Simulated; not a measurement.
# TaGa3: geometry relaxation

- system: TaGa3 (I4/mmm, 4 atoms in the cell)
- method: DFT PBE, scalar-relativistic, plane waves, PAW, no spin polarisation

The structure derives from an entry of the Crystallography Open Database. It belongs to a series of runs on one base structure; here: volume × 1.06, shape and atoms relaxed. Figures and captions count atoms from 1; the log counts them from 0 in places.

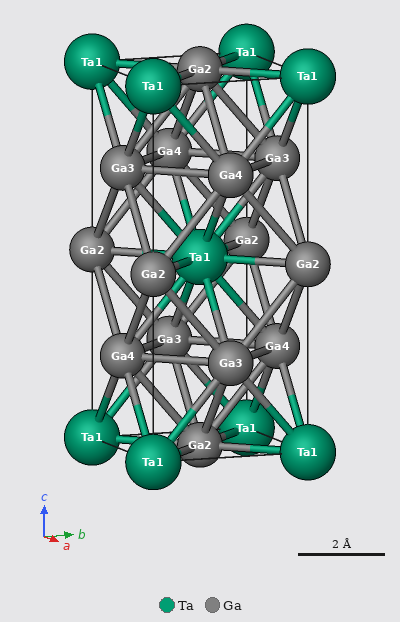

*The structure as given in the input (ball-and-stick view of the cell 2 times as large as that of the calculation, set on its symmetry axes, seen slightly off an axis; atoms are numbered from 1 in the order of the input).*

Near neighbours in the crystal (not all of them lie inside the picture): Ta has 12 Ga at 2.76 to 2.97 Å; Ga has 8 Ga at 2.76 to 2.97 Å and 4 Ta at 2.76 to 2.97 Å.

Key numbers

| quantity | value |
| --- | --- |
| outcome | converged |
| space group (tolerance 0.01 Å) | I4/mmm (139) |
| electrons treated | 52 |
| free energy | −21281.8854 eV |
| Fermi energy | 13.847 eV |
| gap on the k-point mesh | none (metallic) |
| pressure | −6.36 GPa |
| final volume | 68.05 Å³ |
| largest force (length of the vector) at the end | under 0.001 eV/Å |
| final cell | a = 5.252 Å, b = 5.252 Å, c = 5.252 Å, α = 136.39°, β = 136.39°, γ = 63.39° |
| hardware | 1 thread of AMD EPYC (Zen 3), 192 GiB of memory available, shared host |
| wall time | 2.6 min |
| peak memory | 0.86 GiB |

Spin–orbit coupling is left out, which matters for Ta. The cell is under a tension of 6.4 GPa at this level, so it is not at its volume of zero pressure.

Input file
```yaml
crystal:
  lattice:
    - [-1.9510663436, 1.9510663436, 4.468839791]
    - [1.9510663436, -1.9510663436, 4.468839791]
    - [1.9510663436, 1.9510663436, -4.468839791]
  atoms:
    - { symbol: Ta, position: [0.0, 0.0, 0.0] }
    - { symbol: Ga, position: [0.5, 0.5, 0.0] }
    - { symbol: Ga, position: [0.75, 0.25, 0.5] }
    - { symbol: Ga, position: [0.25, 0.75, 0.5] }
basis:
  ecutwfc: 420
kpoints:
  mp_grid: { grid: [16, 16, 16] }
hamiltonian:
  xc: pbe
scf:
  occupations: { method: gaussian, width: 0.1 }
output:
  forces: true
  stress: true
  eigenvalues: true
  write_density: true
  write_potential: true
  elf: true
  volumetric_format: npy
relax:
  adjacent_minimum: "off"
  f_tol: 0.01
  max_steps: 30
  cell: { stress_tol: 0.1, fix: [volume] }
```

Launch command:
```bash
dft run input.yaml --threads 1 --pin off --max-ram 2560MiB --backend cpu --events-out ev --progress --plain --runs-dir out
```

Output
```
Engine: dft, x86_64-unknown-linux-gnu
Pseudopotentials: kind: paw
Pseudopotential: Ta, paw, valence charge 13, recommended cutoff 420 eV (normal), Ta.paw
Pseudopotential: Ga, paw, valence charge 13, recommended cutoff 420 eV (normal), Ga.paw
Functional definition: PBE
  parameter kappa = 0.804
  parameter beta = 0.06672455060314922
  exchange = pbe_x(kappa = kappa, mu = beta*pi^2/3)
  correlation = pbe_c(beta = beta)
Crystal: 4 atoms, lattice volume = 68.045 Å³
Basis set: ecut = 420 eV, 1331 PW (Γ), exchange–correlation on 72×72×72 points (8 copies of the dense FFT grid, shifted against one another)
Bands: 32, of which v1, the nominal top of the filled ones, is band 26 counted from 1 (25 counted from 0)
Symmetry: 16 space group operations
Space group: I4/mmm (ITA 139), of the structure as read, at distance tolerance 4.1e-5 Å
k-points: 349 of 4096
Non-local potential: Ta, projectors of the file, l = 0: 3, l = 1: 2, l = 2: 2, l = 3: 1
Non-local potential: Ga, projectors of the file, l = 0: 2, l = 1: 2, l = 2: 3, l = 3: 1
PAW form: soft (Blöchl's): semilocal exchange-correlation on the pseudo side does not see the compensation charge
PAW one-centre angular grid: Ta, 590 points (default); XC on 64 Gauss nodes
PAW one-centre angular grid: Ga, 590 points (default); XC on 64 Gauss nodes
Initial density: superposition of atomic densities (neutral atoms: chi_scale 0, normalization atom), corrected by the library's trained network
Initial wavefunctions: pseudopotential atomic-orbital guess
Functional: x = pbe(κ = 0.804, μ = 0.2195149727645171), c = pbe(β = 0.06672455060314922)
SCF iter   1: F=—  HF=-21281.886495 eV  |F-HF|=—  |Δ(HF+E_count)|=         —  Δρ=3.30e-3  dr2=1.00e-2  ethr=1.77e-3  ⟨swp⟩=5.7  Hψ=49824  notcnv=0
preconditioner: auto → Kerker (q_TF=auto, 2.609 Å⁻¹)  [metal: Δε(μ)=0.002 eV  Ē_g=14.168 eV  σ=0.100 eV  W_gap=0.01  n_scr=14 (ndim 8)  ℏωp=29.9 eV  f_vac=0.000  D(μ)=1.01/eV (n_scr^D=2)]
SCF iter   2: F=—  HF=-21281.885373 eV  |F-HF|=—  |Δ(HF+E_count)|=   1.12e-3  Δρ=1.49e-3  dr2=1.11e-3  ethr=1.92e-5  ⟨swp⟩=1.2  Hψ=14048  notcnv=0
SCF iter   3: F=—  HF=-21281.885418 eV  |F-HF|=—  |Δ(HF+E_count)|=   4.44e-5  Δρ=4.64e-4  dr2=1.29e-4  ethr=2.14e-6  ⟨swp⟩=2.1  Hψ=16608  notcnv=0
SCF iter   4: F=—  HF=-21281.885408 eV  |F-HF|=—  |Δ(HF+E_count)|=   9.88e-6  Δρ=2.12e-4  dr2=2.43e-5  ethr=2.48e-7  ⟨swp⟩=2.0  Hψ=18392  notcnv=0
SCF iter   5: F=—  HF=-21281.885408 eV  |F-HF|=—  |Δ(HF+E_count)|=   2.28e-7  Δρ=4.59e-5  dr2=1.81e-6  ethr=4.68e-8  ⟨swp⟩=2.9  Hψ=19487  notcnv=0
SCF iter   6: F=—  HF=-21281.885408 eV  |F-HF|=—  |Δ(HF+E_count)|=   2.82e-8  Δρ=1.20e-5  dr2=6.95e-8  ethr=1.92e-10  ⟨swp⟩=9.4  Hψ=82661  notcnv=0
SCF iter   7: F=-21281.885408 eV  HF=-21281.885408 eV  |F-HF|=3.38e-8  |Δ(HF+E_count)|=   3.81e-8  Δρ=6.75e-6  dr2=2.62e-8  ethr=1.34e-10  ⟨swp⟩=8.0  Hψ=71565  notcnv=0
SCF 1 converged in 7 iterations: F = -21281.885408 eV  dr2 = 2.62e-8
  greatest PAW one-centre occupation: 0.999 electrons in one spin orbital (limit 2), on the Ta atom at site 0 (counted from 0), in its partial waves of l = 0
relax step   1: F+E_penalty+E_count = -21281.88540766 eV  Δ(F+E_penalty+E_count) = +0.000e0 eV  max|allowed force component| = 1.561e-17 eV/Å  Δτ_max = 0.0000 Å  P = -6.358 GPa  Ω = 68.045 Å³  fix = [volume]  reactions: volume -6.358 GPa  (7 SCF iters, dr2 threshold 1.00e-7 eV, accepted)
Initial density: handed on by an earlier stage of this run
Initial wavefunctions: pseudopotential atomic-orbital guess (no wavefunctions were taken with the density)
iter 1 solved again at ethr=3.43e-9 eV; its pass at ethr=3.10e-3 eV (dr2=1.78e-6 eV) is discarded
SCF iter   1: F=—  HF=-21281.885407 eV  |F-HF|=—  |Δ(HF+E_count)|=         —  Δρ=6.76e-6  dr2=2.65e-8  ethr=3.43e-9  ⟨swp⟩=3.1  Hψ=82441  notcnv=0
preconditioner: auto → Kerker (q_TF=auto, 2.609 Å⁻¹)  [metal: Δε(μ)=0.005 eV  Ē_g=14.203 eV  σ=0.100 eV  W_gap=0.03  n_scr=14 (ndim 8)  ℏωp=29.9 eV  f_vac=0.000  D(μ)=1.04/eV (n_scr^D=2)]
SCF iter   2: F=—  HF=-21281.885408 eV  |F-HF|=—  |Δ(HF+E_count)|=   7.69e-7  Δρ=3.61e-6  dr2=6.70e-9  ethr=5.09e-11  ⟨swp⟩=2.0  Hψ=18772  notcnv=0
SCF iter   3: F=—  HF=-21281.885408 eV  |F-HF|=—  |Δ(HF+E_count)|=  1.20e-10  Δρ=2.26e-6  dr2=3.27e-9  ethr=1.29e-11  ⟨swp⟩=2.0  Hψ=13630  notcnv=0
SCF iter   4: F=—  HF=-21281.885408 eV  |F-HF|=—  |Δ(HF+E_count)|=  2.69e-10  Δρ=5.18e-7  dr2=2.27e-10  ethr=6.28e-12  ⟨swp⟩=2.7  Hψ=17865  notcnv=0
SCF iter   5: F=-21281.885408 eV  HF=-21281.885408 eV  |F-HF|=1.09e-11  |Δ(HF+E_count)|=  2.91e-11  Δρ=1.18e-7  dr2=1.72e-11  ethr=1.00e-12  ⟨swp⟩=6.0  Hψ=50577  notcnv=0
SCF 2 converged in 5 iterations: F = -21281.885408 eV  dr2 = 1.72e-11
relax step   2: F+E_penalty+E_count = -21281.88540768 eV  Δ(F+E_penalty+E_count) = -2.339e-8 eV  max|allowed force component| = 3.469e-18 eV/Å  Δτ_max = 0.0000 Å  P = -6.358 GPa  Ω = 68.045 Å³  fix = [volume]  reactions: volume -6.358 GPa  stress off target by 5.46e-2 GPa on what of the cell is left free  SCF on the basis re-selected at this cell (its energy is not comparable with the rows above)  (5 SCF iters)
```

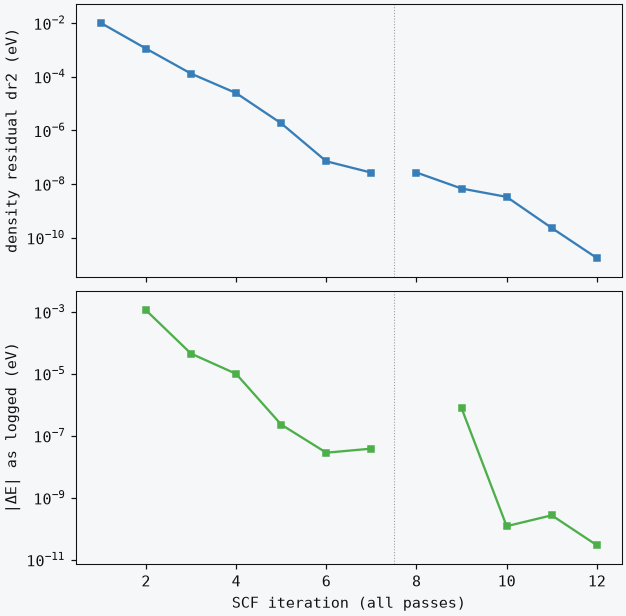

*Convergence of the self-consistent field: density residual dr2 and size of the energy change against the SCF iteration. The dotted lines part the SCF passes of the relaxation: geometry steps, rejected trials and re-solves on a re-selected basis.*

The passes take 7 and 5 iterations.

```
basis re-selected at this cell: Δ(F+E_penalty+E_count) = -2.339e-8 eV, ΔP = +0.000 GPa vs the last step (what re-selecting the basis moved, of the pressure what is left beyond the Pulay correction that the steps carried, after the strain that the cell walked since its last selection, with what the two solves' SCF thresholds leave and, on support functions, any second-order correction that the steps lacked; it is no measure of the basis error at this ecutwfc). This SCF's stress stands 5.46e-2 GPa from its target on what of the cell is left free (relax.cell.stress_tol is 1.00e-1 GPa) and its largest allowed force component is 3.47e-18 eV/Å (relax.f_tol is 1.00e-2 eV/Å): within both
SCF converged after 5 iterations
Free energy (F): -21281.885408 eV
Harris-Foulkes:  -21281.885408 eV  (|F-HF|=1.09e-11)
Internal energy: -21281.880188 eV  (E = F + TS)
E sigma→0 (E₀):  -21281.882798 eV
Entropy (-TS):   -0.005220 eV (-1.305 meV/atom)
Fermi energy:    13.846721 eV
--- Per-component energies (eV) ---
  E_band       = -143.969654
  E_kinetic    = 711.577764
  E_local      = -5639.214327  (includes V_loc(G=0)·N_el)
  E_nonlocal   = 1285.551883
  E_hartree    = 2609.420641
  E_xc         = -425.855529
  E_vxc        = -378.246399  (∫ρ·V_xc dr)
  E_paw        = -14360.499558  (= ΣΔE_a)
  E_vpaw       = -1342.479698  (= ΣTr[D̂ρ^β])
  E_aug_tail   = -0.000221  (compensation charges beyond the density's cutoff)
  E_ewald      = -5462.860840
  E_smearing   = -0.005220  (= −TS)
  E_closure    = -0.000000  (closes the sum)
  Σ components = -21281.885408   (vs F -21281.885408, Δ=0.00e0)
--- Forces (eV/Å), atoms counted from 1 ---
  atom   1  Ta     0.00000000     0.00000000     0.00000000
  atom   2  Ga     0.00000000     0.00000000    -0.00000000
  atom   3  Ga     0.00000000     0.00000000     0.00000000
  atom   4  Ga     0.00000000     0.00000000     0.00000000
  max |Σ_I F_I| component: 1.39e-17 eV/Å
--- Stress (GPa, compression-positive) ---
       -6.385486       0.000000       0.000000
        0.000000      -6.385486       0.000000
        0.000000       0.000000      -6.303533
  P = ⅓ Tr σ = -6.3582 GPa (-63.582 kbar)
--- Band table (eV; the first three rows and the last of 349) ---
  k-point 0: bands = ["-54.6220", "-21.1775", "-21.1775", "-21.0023", "-1.6003", "-1.5224", "-1.4812", "-1.4296", "-1.4296", "-1.3899", "-1.3790", "-1.3506", "-1.3506", "-1.3466", "-1.1637", "-1.1637", "-1.1609", "-1.1264", "-0.9950", "2.1431", "8.7651", "10.3670", "11.2936", "11.5988", "11.5988", "13.0901", "14.3063", "15.1046", "15.1046", "17.0621", "17.1579", "17.8242"]
  k-point 1: bands = ["-54.6219", "-21.1791", "-21.1788", "-21.0021", "-1.5911", "-1.5175", "-1.4752", "-1.4308", "-1.4273", "-1.3891", "-1.3795", "-1.3571", "-1.3403", "-1.3370", "-1.1712", "-1.1701", "-1.1578", "-1.1314", "-1.0073", "2.2294", "8.8342", "10.2694", "11.0403", "11.2222", "11.7059", "13.5549", "13.7484", "15.2217", "15.3991", "16.5526", "17.0767", "17.8798"]
  k-point 2: bands = ["-54.6218", "-21.1834", "-21.1822", "-21.0015", "-1.5685", "-1.5027", "-1.4614", "-1.4343", "-1.4176", "-1.3918", "-1.3769", "-1.3546", "-1.3250", "-1.3153", "-1.1926", "-1.1808", "-1.1604", "-1.1455", "-1.0384", "2.4869", "9.0244", "10.0680", "10.1963", "11.0482", "11.9074", "12.4208", "14.8362", "15.4962", "15.6243", "16.0205", "16.8024", "18.0995"]
  k-point 348: bands = ["-54.6220", "-21.1776", "-21.1776", "-21.0052", "-1.5801", "-1.5793", "-1.5445", "-1.5445", "-1.4448", "-1.4092", "-1.3982", "-1.3670", "-1.2064", "-1.2064", "-1.1911", "-1.1911", "-1.1279", "-1.1091", "-0.9951", "3.9696", "4.4349", "10.3964", "12.1310", "12.1310", "12.5901", "14.0063", "14.0063", "14.3436", "16.4299", "17.3516", "18.2041", "18.3728"]
--- Relaxed structure (1 steps of the walk, 1 accepted, 1 SCFs on fresh bases) ---
  F+E_penalty+E_count = -21281.88540768 eV   max|allowed force component| = 3.469e-18 eV/Å   (the final SCF, on the basis selected at the relaxed cell)
  cell:  # Å, volume = 68.0454 Å³
    - [-1.9510663436, 1.9510663436, 4.468839791]
    - [1.9510663436, -1.9510663436, 4.468839791]
    - [1.9510663436, 1.9510663436, -4.468839791]
  atoms:
    - { symbol: Ta, position: [0.0, 0.0, 0.0] }
    - { symbol: Ga, position: [0.49999999999999994, 0.49999999999999994, 0.0] }
    - { symbol: Ga, position: [0.75, 0.24999999999999997, 0.5] }
    - { symbol: Ga, position: [0.24999999999999997, 0.75, 0.5] }
```

Trajectory as extended XYZ (Å, eV, eV/Å), 2 frames, from step=1 to step=2
```
4
Lattice="-1.9511 1.9511 4.4688 1.9511 -1.9511 4.4688 1.9511 1.9511 -4.4688" Properties=species:S:1:pos:R:3:forces:R:3 step=1 energy=-21281.88541 pressure_GPa=-6.36
Ta    0.0000    0.0000    0.0000    0.0000   0.0000   0.0000
Ga    0.0000    0.0000    4.4688    0.0000   0.0000   0.0000
Ga    0.0000    1.9511    2.2344    0.0000   0.0000   0.0000
Ga    1.9511    0.0000    2.2344    0.0000   0.0000   0.0000
4
Lattice="-1.9511 1.9511 4.4688 1.9511 -1.9511 4.4688 1.9511 1.9511 -4.4688" Properties=species:S:1:pos:R:3:forces:R:3 step=2 energy=-21281.88541 pressure_GPa=-6.36
Ta    0.0000    0.0000    0.0000    0.0000   0.0000   0.0000
Ga    0.0000    0.0000    4.4688    0.0000   0.0000   0.0000
Ga    0.0000    1.9511    2.2344    0.0000   0.0000   0.0000
Ga    1.9511    0.0000    2.2344    0.0000   0.0000   0.0000
```

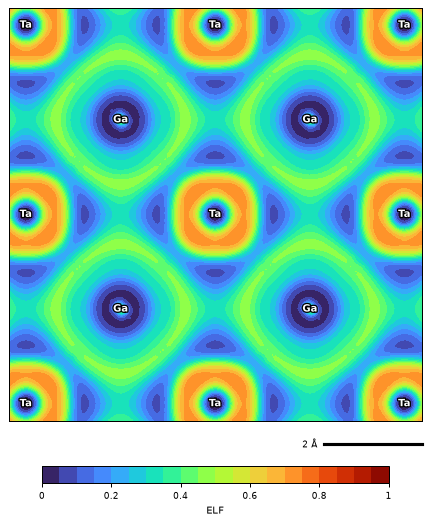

*Electron localisation function on the (001) plane of the conventional cell.*

The plane passes through Ta and Ga nuclei. Ta–Ga (2.76 Å): the ELF is about 0.35 at the midpoint, which marks metallic bonding. The strong features right at Ta and Ga lie inside the PAW spheres (semicore, d or f shells) and say nothing about bonding. The fields are those of the smooth PAW valence density.

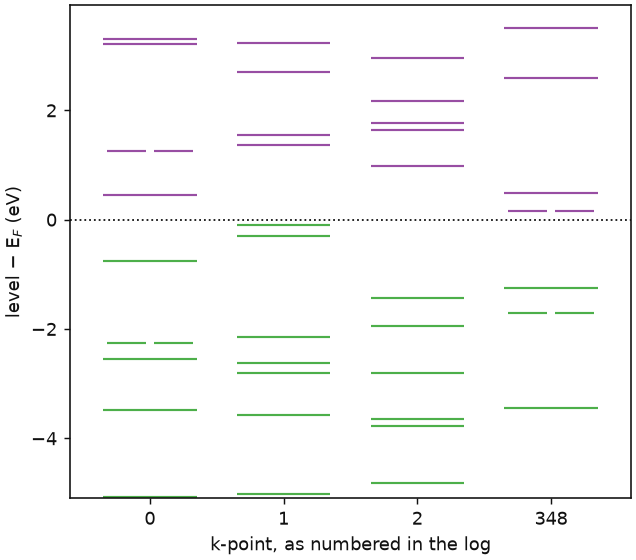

*Kohn–Sham levels near the Fermi level (dotted) at the few k-points that the log prints; levels within 0.02 eV of each other stand side by side.*

The system is metallic on the full mesh.
